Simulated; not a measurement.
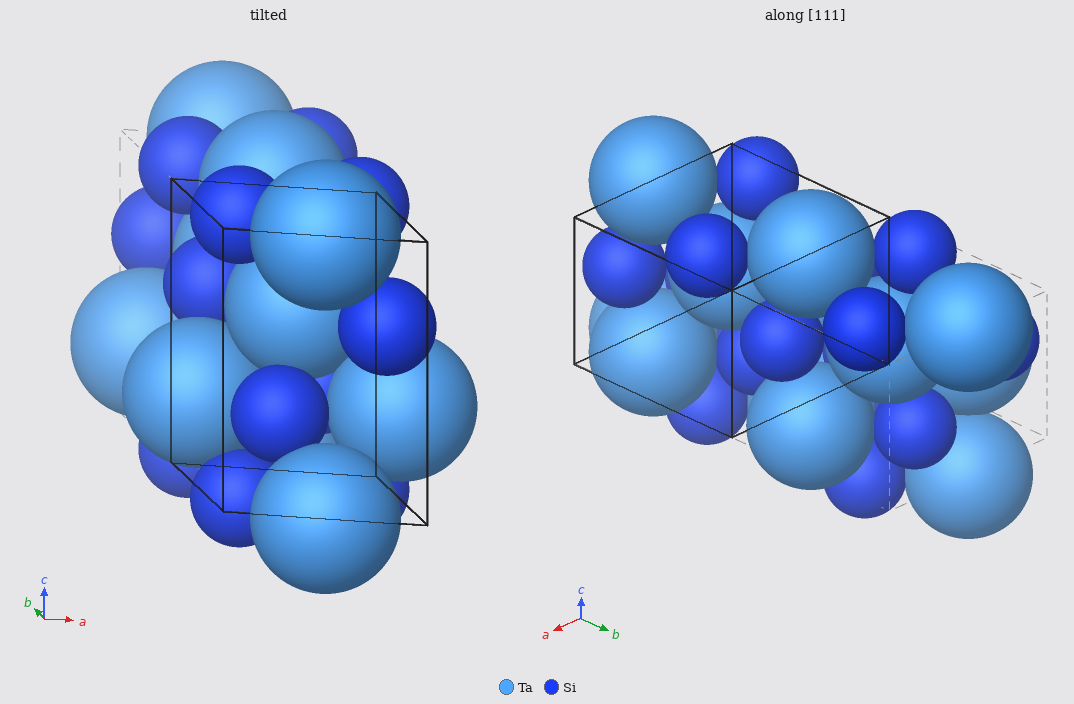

A space-filling picture of a crystal structure, seen slightly off an axis and along [111]. The solid frame is a single conventional unit cell within a 1×2×1 block.

Chemical formula TaSi$_{2}$. It takes space group P6_422 (No. 181) on a primitive hexagonal lattice. The cell comprises 3 formula units: 3 Ta, 6 Si.

The initial geometry was a structure as deposited in the Crystallography Open Database. The atoms were relaxed in a fixed cell with DFT r2SCAN, scalar-relativistic, plane waves, PAW.

The r2SCAN relaxation behind this (9 atoms in its input) took 38 s (wall time) on 2 threads of AMD EPYC 9R45 (Zen 5), with a peak memory of 1.1 GiB. The host was shared, so the time is rough. The program was a development build.
